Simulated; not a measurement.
# Energy of CaCd2P2 along a shift of atoms along one path

System: CaCd2P2 (P-3m1, 5 atoms in the cell).
Method: DFT PBE, scalar-relativistic, plane waves, PAW, no spin polarisation.

The 7 runs differ only in the geometry, by a shift of atoms along one path in a fixed cell. The shift s is measured from run 4: P4 moves along the Cartesian direction (0.00, 0.00, −1.00), and P5 with it in fixed proportion. The structure derives from an entry of the Crystallography Open Database.

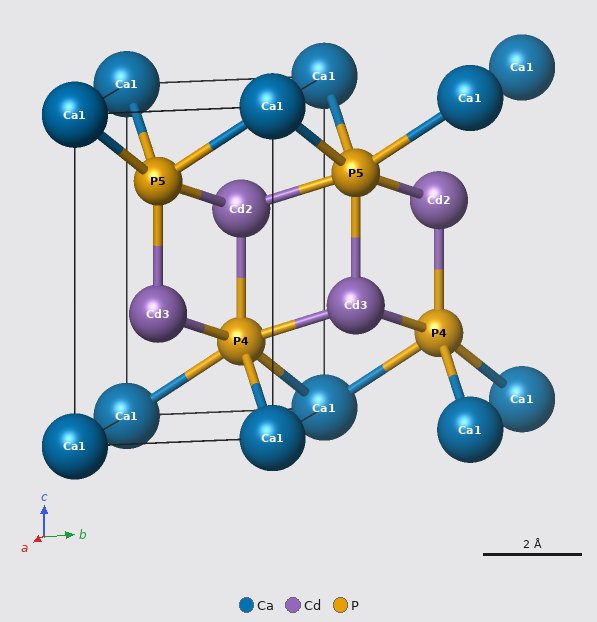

Figure 1. The structure of run 4 (ball-and-stick view of the cell of the calculation, repeated 1 × 2 × 1, seen slightly off an axis; atoms are numbered from 1 in the order of the input).

**Input of run 4**
```yaml
crystal:
  lattice:
    - [4.1942243015, 0.0, 0.0]
    - [-2.0971121507, 3.6323047943, 0.0]
    - [0.0, 0.0, 6.8688581243]
  atoms:
    - { symbol: Ca, position: [0.0, 0.0, 0.0] }
    - { symbol: Cd, position: [0.3333333333, 0.6666666667, 0.6389582445] }
    - { symbol: Cd, position: [0.6666666667, 0.3333333333, 0.3610417555] }
    - { symbol: P, position: [0.3333333333, 0.6666666667, 0.2393591365] }
    - { symbol: P, position: [0.6666666667, 0.3333333333, 0.7606408635] }
basis:
  ecutwfc: 420
kpoints:
  mp_grid: { grid: [9, 9, 4] }
hamiltonian:
  xc: pbe
  pseudopotentials: { kind: paw }
scf:
  occupations: { method: gaussian, width: 0.05 }
output:
  forces: true
  stress: true
  eigenvalues: true
```

Command:
```bash
dft run input.yaml --threads 1 --pin off --max-ram 2048MiB --backend cpu --events-out ev --progress --plain --runs-dir out
```

Lattice vectors (Å) and fractional positions of run 4:
```
   4.194224    0.000000    0.000000
  -2.097112    3.632305    0.000000
   0.000000    0.000000    6.868858
Ca  0.000000  0.000000  0.000000
Cd  0.333333  0.666667  0.638958
Cd  0.666667  0.333333  0.361042
P   0.333333  0.666667  0.239359
P   0.666667  0.333333  0.760641
```

Run 2 differs from it as follows:
```diff
-    - { symbol: P, position: [0.3333333333, 0.6666666667, 0.2393591365] }
-    - { symbol: P, position: [0.6666666667, 0.3333333333, 0.7606408635] }
+    - { symbol: P, position: [0.3333333333, 0.6666666667, 0.2691931791] }
+    - { symbol: P, position: [0.6666666667, 0.3333333333, 0.7308068209] }
```

**Results, with one run withheld**

```tsv
run	shift s of P4 (Å)	free energy per atom, from the lowest run given (meV)	pressure (GPa)	gap on the mesh (eV)	force along the path (eV/Å)
1	−0.3073	209.77	12.39	0.66	6.688
2	−0.2049	?	?	?	?
3	−0.1024	29.41	7.58	1.03	2.340
4	0.0000	0.00	6.12	1.09	0.565
5	0.1024	5.10	5.17	0.98	−1.036
6	0.2049	41.48	4.69	0.78	−2.488
7	0.3073	106.07	4.64	0.51	−3.794
```

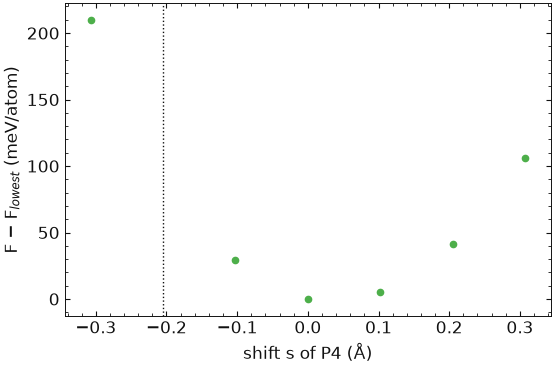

Figure 2. Free energy per atom of the runs given; the dotted line marks run 2.

What should run 2 give?

A cubic polynomial in the coordinate, fitted to the 6 runs given, misses them by at most 0.24 meV per atom. With x = s − 0.0341, it reads F = −2.1996 − 1.8201 x + 1614.8 x² − 580.77 x³ (meV per atom). At run 2 it gives 98.40 meV per atom, and the run itself gives 97.47. The slope of the fit gives a force −dF/ds of 4.366 eV/Å along the path (summed over the atoms that move), and the printed forces give 4.346 eV/Å. The fit has its minimum at s = 0.0347 Å. The gap on the mesh lies between 0.51 eV (run 7) and 1.09 eV (run 4); run 2 has 0.88 eV. These are gaps of this functional on this mesh, which can miss the band edges; they aren't the measured gap.

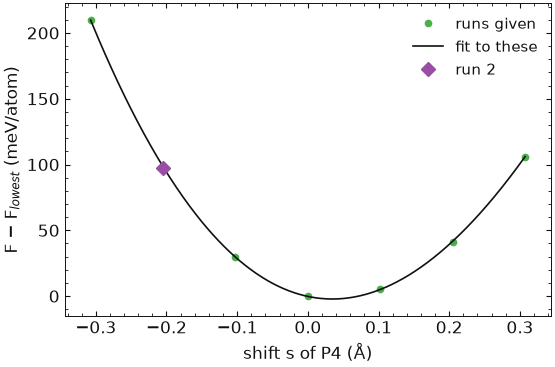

Figure 3. The fit and the withheld run.

**Output, shortened to warnings, some set-up lines, iterations and results (run 2)**
```
Basis set: ecut = 420 eV, 1997 PW (Γ), exchange–correlation on 60×60×96 points (8 copies of the dense FFT grid, shifted against one another)
Symmetry: 12 space group operations
k-points: 43 of 324
Initial density: superposition of atomic densities (neutral atoms: chi_scale 0, normalization atom), corrected by the library's trained network
[...]
SCF iter   1: F=—  HF=-19839.445036 eV  |F-HF|=—  |Δ(HF+E_count)|=         —  Δρ=1.56e-3  dr2=2.68e-3  ethr=1.77e-3  ⟨swp⟩=9.2  Hψ=7508  notcnv=0
SCF iter   2: F=—  HF=-19839.444914 eV  |F-HF|=—  |Δ(HF+E_count)|=   1.22e-4  Δρ=8.24e-4  dr2=8.70e-4  ethr=4.47e-6  ⟨swp⟩=3.0  Hψ=2891  notcnv=0  defer=10
SCF iter   3: F=—  HF=-19839.444844 eV  |F-HF|=—  |Δ(HF+E_count)|=   7.01e-5  Δρ=3.47e-4  dr2=1.82e-4  ethr=1.45e-6  ⟨swp⟩=2.5  Hψ=2501  notcnv=0  defer=1
SCF iter   4: F=—  HF=-19839.444822 eV  |F-HF|=—  |Δ(HF+E_count)|=   2.11e-5  Δρ=1.27e-4  dr2=2.82e-5  ethr=3.04e-7  ⟨swp⟩=2.9  Hψ=2362  notcnv=0  defer=1
SCF iter   5: F=—  HF=-19839.444814 eV  |F-HF|=—  |Δ(HF+E_count)|=   7.92e-6  Δρ=3.23e-5  dr2=2.64e-6  ethr=4.70e-8  ⟨swp⟩=2.0  Hψ=2396  notcnv=0  defer=1
SCF iter   6: F=—  HF=-19839.444814 eV  |F-HF|=—  |Δ(HF+E_count)|=   2.30e-7  Δρ=1.40e-5  dr2=2.96e-7  ethr=4.40e-9  ⟨swp⟩=3.3  Hψ=2601  notcnv=0  defer=1
SCF iter   7: F=-19839.444814 eV  HF=-19839.444814 eV  |F-HF|=3.01e-8  |Δ(HF+E_count)|=   6.61e-8  Δρ=3.84e-6  dr2=4.37e-8  ethr=1.67e-10  ⟨swp⟩=8.0  Hψ=6387  notcnv=0
SCF 1 converged in 7 iterations: F = -19839.444814 eV  dr2 = 4.37e-8
SCF converged after 7 iterations
Free energy (F): -19839.444814 eV
Harris-Foulkes:  -19839.444814 eV  (|F-HF|=3.01e-8)
Internal energy: -19839.444814 eV  (E = F + TS)
E sigma→0 (E₀):  -19839.444814 eV
Fermi energy:    11.287237 eV
--- Per-component energies (eV) ---
  E_band       = -1000.518831
  E_kinetic    = 1434.621253
  E_local      = -8699.697060  (includes V_loc(G=0)·N_el)
  E_nonlocal   = 196.841973
  E_hartree    = 3982.658133
  E_xc         = -618.906947
  E_vxc        = -743.069449  (∫ρ·V_xc dr)
  E_paw        = -10160.699972  (= ΣΔE_a)
  E_vpaw       = -1154.539860  (= ΣTr[D̂ρ^β])
  E_aug_tail   = 0.000027  (compensation charges beyond the density's cutoff)
  E_ewald      = -5974.262221
  E_smearing   = -0.000000  (= −TS)
  E_closure    = 0.000000  (closes the sum)
  Σ components = -19839.444814   (vs F -19839.444814, Δ=0.00e0)
--- Forces (eV/Å), atoms counted from 1 ---
  atom   1  Ca     0.00000000     0.00000000     0.00000000
  atom   2  Cd     0.00000000    -0.00000000     0.61103605
  atom   3  Cd    -0.00000000     0.00000000    -0.61103605
  atom   4  P      0.00000000    -0.00000000    -2.17278388
  atom   5  P     -0.00000000     0.00000000     2.17278388
  max |Σ_I F_I| component: 4.44e-16 eV/Å
--- Stress (GPa, compression-positive) ---
        9.044041      -0.000000       0.000000
       -0.000000       9.044041       0.000000
        0.000000       0.000000      10.844956
  P = ⅓ Tr σ = 9.6443 GPa (96.443 kbar)
```

Run times: 7 timed runs behind this (PBE single point; inputs of 5 atoms) took 16 to 18 s of wall time each (median 17 s), on one thread of Arm Neoverse N1. The hosts were shared with other jobs. The program was a development build.
